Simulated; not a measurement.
**What a change does: geometry relaxation on GaAs**

System: GaAs (Pmm2, 2 atoms in the cell).
Method of the first run: Kohn-Sham DFT of a periodic cell, B3LYP, built-in PAW, no spin polarisation.

The structure derives from a Materials Project entry. Text and figures count atoms from 1; the logs count them from 0 in places.

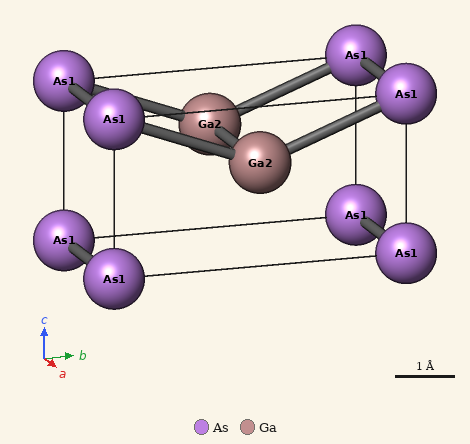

Fig. 1: The starting structure (ball-and-stick view of the cell of the calculation, seen slightly off an axis; atoms are numbered from 1 in the order of the input). An atom can appear more than once, as a periodic image.

**The input, the first run**
```yaml
crystal:
  lattice:
    - [2.675063, 0.0, 0.0]
    - [0.0, 5.269478, 0.0]
    - [0.0, 0.0, 2.8221]
  atoms:
    - { symbol: As, position: [0.0, 0.0, 0.000613] }
    - { symbol: Ga, position: [0.0, 0.5, 0.649387] }
hamiltonian:
  xc: b3lyp
  pseudopotentials: { kind: paw }
kpoints:
  mp_grid: { grid: [5, 3, 5] }
scf:
  occupations: { method: fermi_dirac, width: 0.05 }
output:
  forces: true
  stress: true
  eigenvalues: true
relax:
  f_tol: 0.01
  max_steps: 40
  cell: { stress_tol: 0.05 }
```

Hardware: 1 × NVIDIA H100 80GB HBM3, 2 threads of AMD EPYC (Zen 3), 1656 GiB of memory available, shared host.

**Output, shortened to warnings, some set-up lines, iterations and results (the first run)**
```
Basis set: ecut = 420 eV, 785 PW (Γ), exchange–correlation on 36×72×40 points (8 copies of the dense FFT grid, shifted against one another)
Symmetry: 4 space group operations
k-points: 18 of 75 (time reversal used)
Initial density: superposition of atomic densities (neutral atoms: chi_scale 0, normalization atom), corrected by the library's trained network
[...]
SCF iter   1: F=—  HF=-8654.688456 eV  |F-HF|=—  |Δ(HF+E_count)|=         —  Δρ=9.23e-3  dr2=4.08e-2  ethr=1.77e-3  ⟨swp⟩=6.6  Hψ=1273  notcnv=0
SCF iter   2: F=—  HF=-8654.681008 eV  |F-HF|=—  |Δ(HF+E_count)|=   7.45e-3  Δρ=5.97e-3  dr2=1.79e-2  ethr=1.46e-4  ⟨swp⟩=2.3  Hψ=606  notcnv=0  defer=1
SCF iter   3: F=—  HF=-8654.675972 eV  |F-HF|=—  |Δ(HF+E_count)|=   5.04e-3  Δρ=1.14e-3  dr2=8.50e-4  ethr=3.06e-6  ⟨swp⟩=2.8  Hψ=1390  notcnv=0
SCF iter   4: F=—  HF=-8654.675756 eV  |F-HF|=—  |Δ(HF+E_count)|=   2.16e-4  Δρ=6.32e-4  dr2=1.67e-4  ethr=3.04e-6  ⟨swp⟩=3.0  Hψ=776  notcnv=0
SCF iter   5: F=—  HF=-8654.675795 eV  |F-HF|=—  |Δ(HF+E_count)|=   3.91e-5  Δρ=2.26e-4  dr2=2.10e-5  ethr=5.95e-7  ⟨swp⟩=3.0  Hψ=680  notcnv=0
[... 237 lines ...]
SCF 32 converged in 4 iterations: F = -8656.855550 eV  dr2 = 5.60e-12
SCF iter   1: F=—  HF=-8656.855550 eV  |F-HF|=—  |Δ(HF+E_count)|=         —  Δρ=5.58e-8  dr2=2.02e-12  ethr=1.00e-12  ⟨swp⟩=10.9  Hψ=1007  notcnv=0
SCF iter   2: F=-8656.855550 eV  HF=-8656.855550 eV  |F-HF|=3.64e-12  |Δ(HF+E_count)|=    0.00e0  Δρ=2.22e-8  dr2=2.01e-13  ethr=1.00e-12  ⟨swp⟩=2.0  Hψ=576  notcnv=0
SCF 33 converged in 2 iterations: F = -8656.855550 eV  dr2 = 2.01e-13
relax step  10: F+E_penalty+E_count = -8656.85554960 eV  Δ(F+E_penalty+E_count) = -3.512e-6 eV  max|allowed force component| = 3.968e-5 eV/Å  Δτ_max = 0.0000 Å  P = +0.007 …
basis re-selected at this cell: Δ(F+E_penalty+E_count) = -3.512e-6 eV, ΔP = +0.000 GPa vs the last step (what re-selecting the basis moved, of the pressure what is left beyond the Pulay correction that the steps carried, after the strain that the cell walked since its last selection, with what the …
hybrid SCF converged: 2 outer / 6 inner (+0 warm-up), last move |dexx| = 1.59e-13 eV, tail = 6.64e-13 eV
Stability not checked: this state was not tested for a lower state beside it, because the functional holds exact exchange (a hybrid, or Hartree-Fock), whose exchange loop this test does not read (fock_operator; see scf.lower_state_search)
Free energy (F): -8656.855550 eV
Frozen-core exchange: fock
Harris-Foulkes:  -8656.855550 eV  (|F-HF|=3.64e-12)
Internal energy: -8656.848419 eV  (E = F + TS)
E sigma→0 (E₀):  -8656.851984 eV
Entropy (-TS):   -0.007131 eV (-3.565 meV/atom)
Fermi energy:    9.749507 eV
--- Per-component energies (eV) ---
  E_band       = -349.261277
  E_kinetic    = 216.273100
  E_local      = -3519.612963  (includes V_loc(G=0)·N_el)
  E_nonlocal   = -252.703243
  E_hartree    = 1795.393382
  E_xc         = -120.540498
  E_vxc        = -109.950003  (∫ρ·V_xc dr)
  E_exx        = -96.009358  (= α·E_x^exact, valence–valence)
  E_paw        = -3770.489018  (= ΣΔE_a)
  E_vpaw       = -82.036091  (= ΣTr[D̂ρ^β])
  E_aug_tail   = -0.000110  (compensation charges beyond the density's cutoff)
  E_ewald      = -2909.000768
  E_core_change = -0.158943  (= ΣΔE_core)
  E_smearing   = -0.007131  (= −TS)
  E_closure    = -0.000000  (closes the sum)
  Σ components = -8656.855550   (vs F -8656.855550, Δ=0.00e0)
--- Forces (eV/Å), atoms counted from 1 ---
  atom   1  As     0.00000000    -0.00000000     0.00003953
  atom   2  Ga     0.00000000    -0.00000000    -0.00003983
  max |Σ_I F_I| component: 2.94e-7 eV/Å
--- Stress (GPa, compression-positive) ---
        0.003647       0.000000       0.000000
        0.000000      -0.001819      -0.000000
        0.000000      -0.000000       0.018136
  P = ⅓ Tr σ = 0.0067 GPa (0.067 kbar)
--- Relaxed structure (8 steps of the walk, 8 accepted, 2 SCFs on fresh bases) ---
  F+E_penalty+E_count = -8656.85554960 eV   max|allowed force component| = 3.968e-5 eV/Å   (the final SCF, on the basis selected at the relaxed cell)
  cell:  # Å, volume = 41.8436 Å³
[...]
```

For the second run the input was changed thus:
```diff
-  xc: b3lyp
+  xc: hf
```

Predict how the results change.

The total energies belong to different methods, so their difference says nothing on which is more stable or more accurate. The volume per atom goes from 20.92 to 21.13 Å³. The functional changes from b3lyp to hf.

**Output, shortened to warnings, some set-up lines, iterations and results (the second run)**
```
Basis set: ecut = 420 eV, 785 PW (Γ)
Symmetry: 4 space group operations
k-points: 18 of 75 (time reversal used)
Initial density: superposition of atomic densities (neutral atoms: chi_scale 0, normalization atom), corrected by the library's trained network
[...]
SCF iter   1: F=—  HF=-8553.619464 eV  |F-HF|=—  |Δ(HF+E_count)|=         —  Δρ=1.04e-2  dr2=4.36e-2  ethr=1.77e-3  ⟨swp⟩=7.2  Hψ=1400  notcnv=0
SCF iter   2: F=—  HF=-8553.604082 eV  |F-HF|=—  |Δ(HF+E_count)|=   1.54e-2  Δρ=5.00e-3  dr2=1.34e-2  ethr=1.56e-4  ⟨swp⟩=4.0  Hψ=864  notcnv=0  defer=4
SCF iter   3: F=—  HF=-8553.602118 eV  |F-HF|=—  |Δ(HF+E_count)|=   1.96e-3  Δρ=3.06e-3  dr2=4.80e-3  ethr=4.77e-5  ⟨swp⟩=2.4  Hψ=594  notcnv=0
SCF iter   4: F=—  HF=-8553.601644 eV  |F-HF|=—  |Δ(HF+E_count)|=   4.73e-4  Δρ=7.65e-4  dr2=4.11e-4  ethr=1.49e-6  ⟨swp⟩=2.1  Hψ=1351  notcnv=0
SCF iter   5: F=—  HF=-8553.601665 eV  |F-HF|=—  |Δ(HF+E_count)|=   2.10e-5  Δρ=4.28e-4  dr2=6.80e-5  ethr=1.47e-6  ⟨swp⟩=3.1  Hψ=737  notcnv=0
[... 486 lines ...]
SCF iter   4: F=—  HF=-8560.248494 eV  |F-HF|=—  |Δ(HF+E_count)|=  1.82e-12  Δρ=4.42e-9  dr2=2.48e-11  ethr=1.00e-12  ⟨swp⟩=2.0  Hψ=575  notcnv=0
SCF iter   5: F=—  HF=-8560.248494 eV  |F-HF|=—  |Δ(HF+E_count)|=  1.82e-12  Δρ=4.96e-9  dr2=2.52e-11  ethr=1.00e-12  ⟨swp⟩=2.0  Hψ=575  notcnv=0
SCF iter   6: F=-8560.248494 eV  HF=-8560.248494 eV  |F-HF|=1.09e-11  |Δ(HF+E_count)|=  7.82e-11  Δρ=1.11e-7  dr2=1.26e-11  ethr=1.00e-12  ⟨swp⟩=3.2  Hψ=636  notcnv=0
SCF 55 converged in 6 iterations: F = -8560.248494 eV  dr2 = 1.26e-11
relax step   9: F+E_penalty+E_count = -8560.24849406 eV  Δ(F+E_penalty+E_count) = -2.713e-3 eV  max|allowed force component| = 2.949e-4 eV/Å  Δτ_max = 0.0000 Å  P = -0.007 …
basis re-selected at this cell: Δ(F+E_penalty+E_count) = -2.713e-3 eV, ΔP = -0.007 GPa vs the last step (what re-selecting the basis moved, of the pressure what is left beyond the Pulay correction that the steps carried, after the strain that the cell walked since its last selection, with what the …
hybrid SCF converged: 5 outer / 49 inner (+0 warm-up), last move |dexx| = 8.54e-11 eV, tail = 6.42e-11 eV
Stability not checked: this state was not tested for a lower state beside it, because the functional holds exact exchange (a hybrid, or Hartree-Fock), whose exchange loop this test does not read (fock_operator; see scf.lower_state_search)
Free energy (F): -8560.248494 eV
Frozen-core exchange: fock
Harris-Foulkes:  -8560.248494 eV  (|F-HF|=1.09e-11)
Internal energy: -8560.241437 eV  (E = F + TS)
E sigma→0 (E₀):  -8560.244966 eV
Entropy (-TS):   -0.007057 eV (-3.528 meV/atom)
Fermi energy:    10.069218 eV
--- Per-component energies (eV) ---
  E_band       = -594.417626
  E_kinetic    = 210.088080
  E_local      = -3534.103748  (includes V_loc(G=0)·N_el)
  E_nonlocal   = -257.195259
  E_hartree    = 1812.440253
  E_xc         = 0.000000
  E_vxc        = 0.000000  (∫ρ·V_xc dr)
  E_exx        = -483.636135  (= α·E_x^exact, valence–valence)
  E_paw        = -3408.415030  (= ΣΔE_a)
  E_vpaw       = 329.185157  (= ΣTr[D̂ρ^β])
  E_aug_tail   = -0.000112  (compensation charges beyond the density's cutoff)
  E_ewald      = -2896.813001
  E_core_change = -2.606483  (= ΣΔE_core)
  E_smearing   = -0.007057  (= −TS)
  E_closure    = -0.000002  (closes the sum)
  Σ components = -8560.248494   (vs F -8560.248494, Δ=-1.82e-12)
--- Forces (eV/Å), atoms counted from 1 ---
  atom   1  As     0.00000000     0.00000000    -0.00029691
  atom   2  Ga     0.00000000     0.00000000     0.00029290
  max |Σ_I F_I| component: 4.00e-6 eV/Å
--- Stress (GPa, compression-positive) ---
       -0.011408       0.000000       0.000000
        0.000000      -0.017277       0.000000
        0.000000       0.000000       0.007515
  P = ⅓ Tr σ = -0.0071 GPa (-0.071 kbar)
[...]
```

**The two runs side by side**

| quantity | the first run | the second run |
| --- | --- | --- |
| outcome | converged | converged |
| free energy per atom (eV) | −4328.4278 | −4280.1242 |
| energy per atom, smearing taken to zero (eV) | −4328.4260 | −4280.1225 |
| gap on the mesh (eV) | 0.00 | 0.00 |
| pressure (GPa) | 0.01 | −0.01 |
| volume per atom (Å³) | 20.92 | 21.13 |
| largest force (eV/Å) | 0.000 | 0.000 |
| irreducible k-points | 18 | 18 |
| wall time (shared host) | 1.9 min | 2.1 min |

For both runs: Points of doubt noted for this run: forces on files of another functional.
